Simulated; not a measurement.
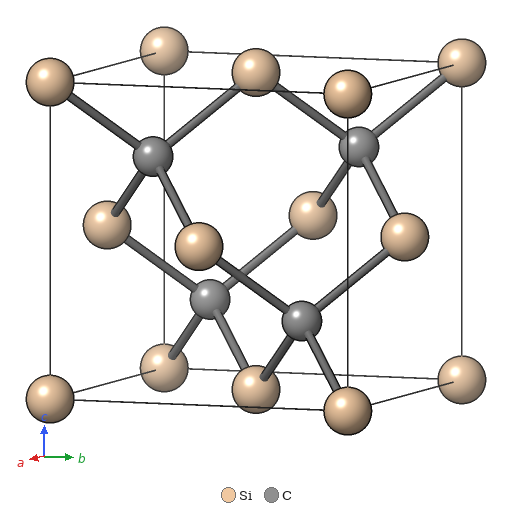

System: SiC, space group F-43m (No. 216). The picture shows the conventional cell.

Input of the run:
```
crystal:
  lattice:
    - [0.0, 2.1928340023, 2.1928340023]
    - [2.1928340023, 0.0, 2.1928340023]
    - [2.1928340023, 2.1928340023, 0.0]
  atoms:
    - { symbol: Si, position: [0.0, 0.0, 0.0] }
    - { symbol: C, position: [0.75, 0.75, 0.75] }
basis:
  ecutwfc: 420
kpoints:
  mp_grid: { grid: [12, 12, 12] }
hamiltonian:
  xc: pbesol
scf:
  occupations: { method: fixed }
output:
  eigenvalues: true
phonons:
  method: dfpt
  dielectric: true
  rigid_motions: translations
  eigenvectors: true
```

Launched with:
```bash
dft run input.yaml --threads 1 --pin off --max-ram 3072MiB --backend cpu --events-out ev --progress --plain --runs-dir out
```

Computed with an electronic-structure code: optical phonons of an insulator on the approach to the zone centre along x, y and z with the field of polar modes, imaginary frequencies are negative; plane waves with PAW datasets. Level: PBEsol, no spin polarisation.

```
                            setting     value
                        wave cutoff    420 eV
                             k mesh  12×12×12
                        occupations     fixed
volume relative to the relaxed cell      1.02
```

Describe the result: the polar optical modes, transverse and longitudinal, approaching the zone centre along x.

The transverse (TO, twofold) lines lie at 769.1 and the longitudinal (LO) ones at 936.3 cm⁻¹, the same along x, y and z by the cubic symmetry.

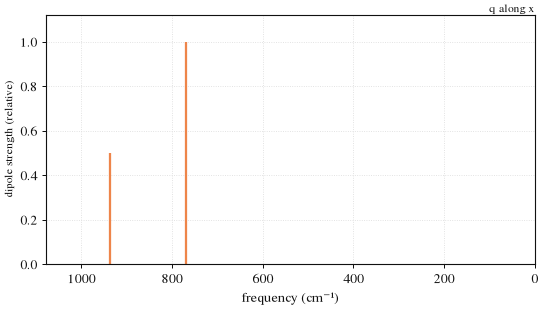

The spectrum is scaled to its strongest line.

Time and hardware: the PBEsol phonon run behind this needed 27 s (wall time) on one thread of AMD EPYC 7R43 (Zen 3), with a peak memory of 0.58 GiB. The host was shared, so the time is rough. The program was a development build.
